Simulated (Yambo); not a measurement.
System: CsCl-type KCl, space group Pm-3m (No. 221), 2 atoms in the cell; cubic a = 3.839 Å. Starting point: LDA, PseudoDojo 0.4.1 SR LDA standard, no spin polarisation, no spin-orbit coupling, 4×4×4 k mesh, 980 eV cutoff, fixed occupations (Yambo 5.3.0). Many-body step: G0W0 with frequency dependence of W plasmon pole, bands in the response 128, bands in the self-energy 128, cutoff of the response matrix 8 Ry and cutoff of exchange and Vxc 72 Ry.

In LDA the smallest gap over these k points is 4.36 eV, with direct gaps of 4.58 eV at Γ and 5.81 eV at M.

Q: What does G0W0 give?

A: Over the k points that were corrected, the smallest gap goes from 4.36 eV in LDA (M to Γ) to 7.51 eV in G0W0 (M to Γ), a change of +3.15 eV (+72 %). Counted from the valence top, the lowest empty level moves by +3.15 eV at Γ and +3.42 eV at M: a spread of 0.27 eV on a mean of 3.29 eV, so one scissor shift describes this level only roughly. Only two empty levels a point were corrected, so a higher one could drop under them. The quasiparticle weight (renormalisation factor) lies between 0.81 and 0.87 for the top filled and first empty levels.

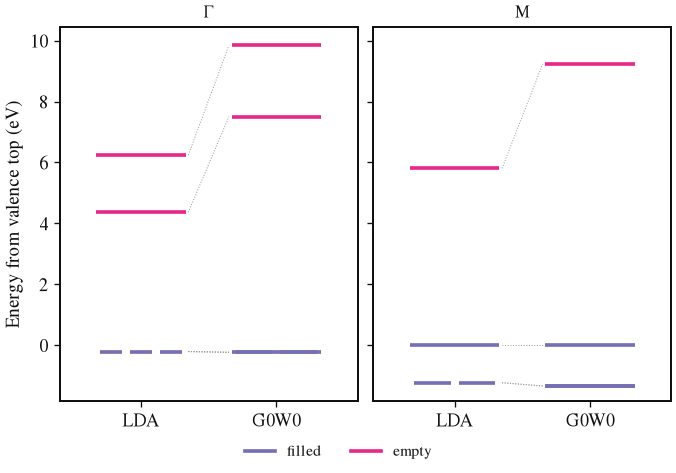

Levels at Γ and M in LDA and in G0W0, each set counted from its own valence top. Only the states that were corrected are drawn, so degenerate partners can be missing.

| k point | LDA direct gap (eV) | G0W0 direct gap (eV) |
| --- | --- | --- |
| Γ | 4.58 | 7.74 |
| M | 5.81 | 9.23 |

The k mesh is thin for GW. The usual form of KCl is rocksalt. Bands, cutoffs and mesh are finite, so these values aren't at the basis limit.

The Yambo run behind this (2 atoms in its input) took 2.8 min on one thread of Intel Xeon 6975P-C (Granite Rapids). The host was shared with other jobs, which can slow a run. The ground-state run before it isn't counted.
